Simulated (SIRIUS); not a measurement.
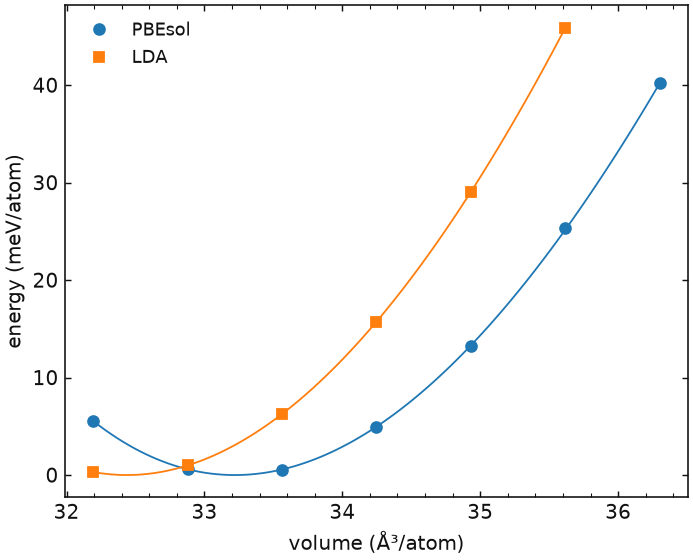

The figure shows the energy against volume, with one curve for each functional, for Bi₂Te₂Se (space group R-3m).

Calculation (SIRIUS 7.12.0): all-electron LAPW DFT, no spin polarisation; energies at scaled volumes of the given cell, shape and fractions fixed, counted from the fit's minimum, third-order Birch-Murnaghan fit. All runs: no spin polarisation.

k mesh 5×5×5; occupations Fermi–Dirac; smearing width 0.05 eV; potentials all electron FP LAPW.

Order the curves by fitted equilibrium volume, smallest first.

LDA 32.437, PBEsol 33.220 Å³/atom.

Order the curves by fitted bulk modulus, smallest first.

PBEsol 52.9, LDA 53.9 GPa.

Caveats: spin-orbit coupling left out, heavy elements; shape and atomic fractions are frozen while scaling, which makes layered, chain and framework solids too stiff.

The computed values:

PBEsol:
| volume (Å³/atom) | energy (meV/atom) |
| --- | --- |
| 32.19 | 5.52 |
| 32.88 | 0.66 |
| 33.56 | 0.56 |
| 34.25 | 4.92 |
| 34.93 | 13.27 |
| 35.62 | 25.30 |
| 36.30 | 40.17 |

LDA:
| volume (Å³/atom) | energy (meV/atom) |
| --- | --- |
| 32.19 | 0.31 |
| 32.88 | 1.01 |
| 33.56 | 6.24 |
| 34.25 | 15.75 |
| 34.93 | 29.06 |
| 35.62 | 45.89 |

Wall time of the runs with 5 atoms in the input: PBEsol equation of state, 29 min on 2 threads of AMD EPYC 9R45 (Zen 5); LDA equation of state, 78 min on 2 threads of Intel Xeon at 2.5 GHz (Skylake/Cascade Lake). Each time covers all that its run computed. The hosts were shared with other jobs.
